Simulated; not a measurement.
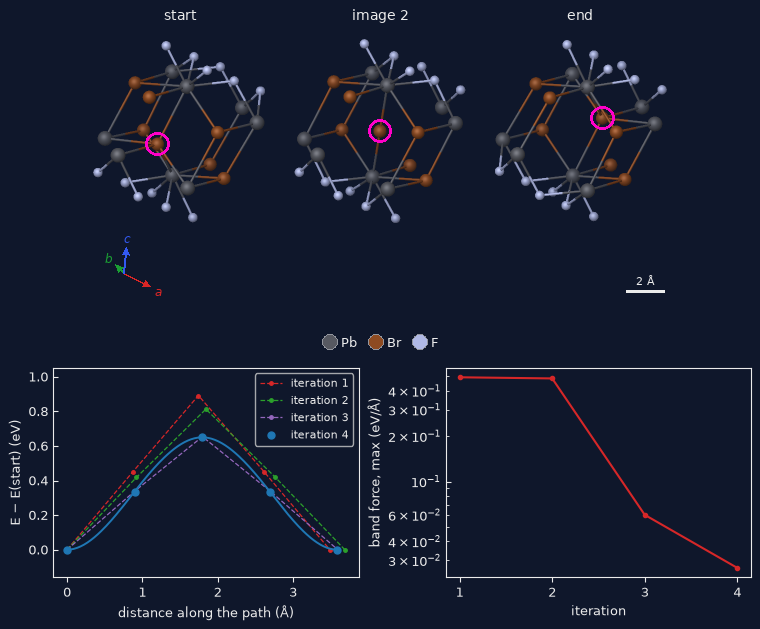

A nudged-elastic-band calculation for a defect cell of composition Pb8Br7F8 (cell charge +1) with a Br vacancy (23 atoms in the cell). Images are numbered from 0 (start) to 4 (end). The plot follows the band through its iterations. A ball-and-stick model of the atoms within 5.4 Å of the middle of the path, seen slightly off an axis. The moving atom is ringed, with any periodic copies. Bonds to atoms that aren't drawn are left out.

Theory: DFT PBE+D3(BJ), scalar-relativistic, plane waves, PAW. Settings: plane-wave cutoff 420 eV; k-point mesh 4 × 4 × 4; Gaussian smearing 0.05 eV; 3 movable images; no climbing image; force threshold 0.05 eV/Å; iteration limit 60.

Did the band converge, and can the barrier be trusted?

Answer. The run is converged, with reservations. The band converged in 4 iterations. The largest component of the band force went from 0.49 to 0.027 eV/Å. No image climbed, so unless symmetry puts the highest image on the saddle point, the true maximum along this path can be higher. The first iteration put the highest image at 0.89 eV. The barrier is about 0.65 eV in both directions, with image 2 at the top; the ends have the same energy.

Limits of the set-up: the periodic images lie only 8.4 Å apart, so the values are limited by the cell's size; the cell is charged, on a uniform background, and energies carry no finite-size correction.

Run time: the PBE+D3(BJ) path search behind this (23 atoms in its input) needed 14 min on 4 threads of Intel Xeon Platinum 8375C (Ice Lake), with a peak memory of 6.2 GiB. Command: `dft run input.yaml --threads 4 --pin off --max-ram 9216MiB --backend cpu --events-out ev --progress --plain --runs-dir out`. The host was shared, and the program was a development build.
